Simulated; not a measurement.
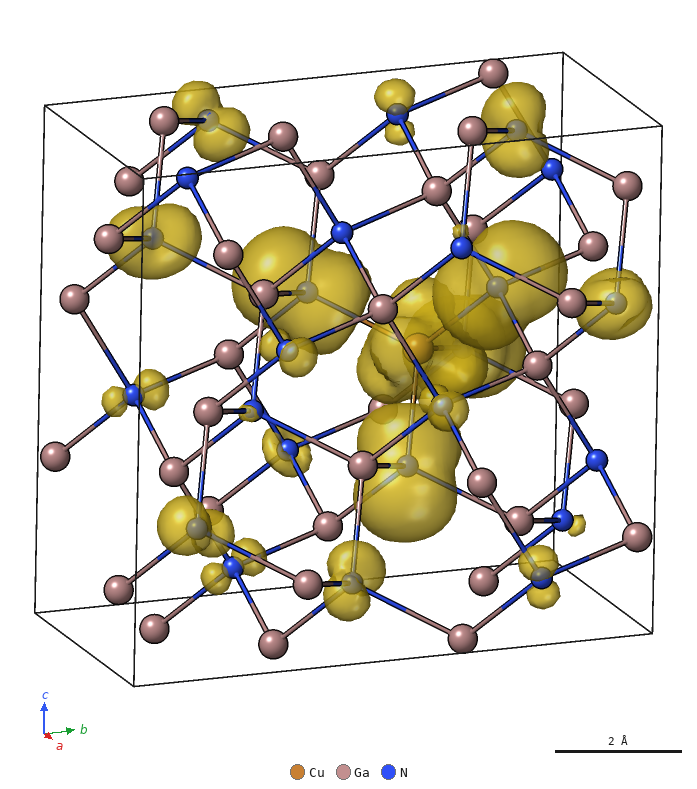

Ga₂₃CuN₂₄ (cell charge +1, with a compensating background) (cell with a defect). Isosurfaces of the spin density at +0.02 (yellow) and −0.02 e/Å³ (cyan), seen slightly off an axis. Sticks mark near contacts.

Spin-polarised.

These are results of an electronic-structure code, DFT PBE, scalar-relativistic, plane waves, PAW, not measurements.

In a PAW calculation such maps are meaningful between the atoms, not at the nuclei.

Q: Which atoms carry the moments, and with what signs?

A: The largest spin moments sit on Cu: +0.8 μB in one cell of 48 atoms, with smaller moments on other sites: N (up to +0.30 μB): with much of the spin spread outside that site. The cell of the calculation (48 atoms) carries 3.0 μB of net spin moment. Only one sign reaches the isovalue.

Run time: a run of the PBE relaxation behind this (48 atoms in its input) took 3.7 min on 4 threads of Arm Neoverse V1, with a peak memory of 3.1 GiB. The host was shared, so the time is rough. The program was a development build.
